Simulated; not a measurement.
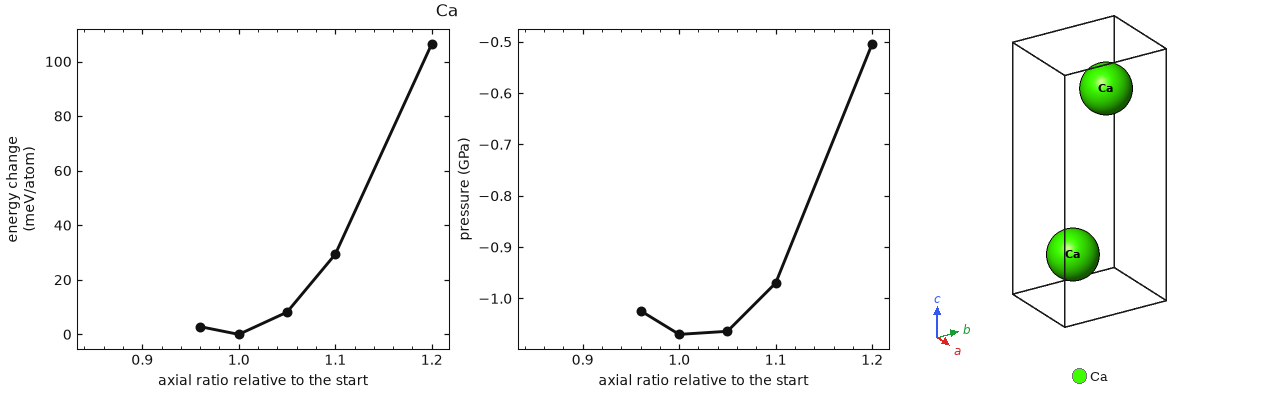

The picture above shows the energy change and pressure against relative axial ratio for Ca, space group Cmcm (No. 63). The cell is drawn beside the plot.

Structure:
```
CELL_PARAMETERS angstrom
1.97128 -3.39549 0.00000
1.97128 3.39549 0.00000
0.00000 0.00000 6.50911
ATOMIC_POSITIONS crystal
Ca 0.83559 0.16441 0.25000
Ca 0.16441 0.83559 0.75000
```

Calculation: deformation of a crystal at fixed volume, lengths along the axis scaled against those across it, fractional coordinates fixed, by plane-wave density functional theory with PAW datasets, free energies less that of the undisturbed cell, pressure positive in compression; scalar-relativistic. Level: PBEsol, no spin polarisation.

```json
{"setting": "wave cutoff", "value": "420 eV"}
{"setting": "k mesh", "value": "16×16×8"}
{"setting": "occupations", "value": "Gaussian"}
{"setting": "smearing width", "value": "0.15 eV"}
{"setting": "k shift", "value": "(0, 0, 0) (mesh steps)"}
{"setting": "start", "value": "as given"}
{"setting": "path", "value": "axial"}
{"setting": "axis direction", "value": "(0, 0, 1) (Cartesian unit vector)"}
```

The points at relative axial ratio 0.85 and 0.92 are left out of the plot. What values does the calculation give there?

| axial ratio relative to the start | energy change (meV/atom) | pressure (GPa) |
| --- | --- | --- |
| 0.85 | 51 | −0.804 |
| 0.92 | 13 | −0.966 |

Keep in mind: reference crystal is not relaxed; the atomic fractions, and in a volume scan the shape, are frozen while scaling, which makes layered, chain and framework solids too stiff.

Cost: 7 of the runs behind this (PBEsol single point; inputs of 2 atoms) took 12 to 14 s of wall time each (median 12 s), on one thread (processor not recorded). The program was a development build.
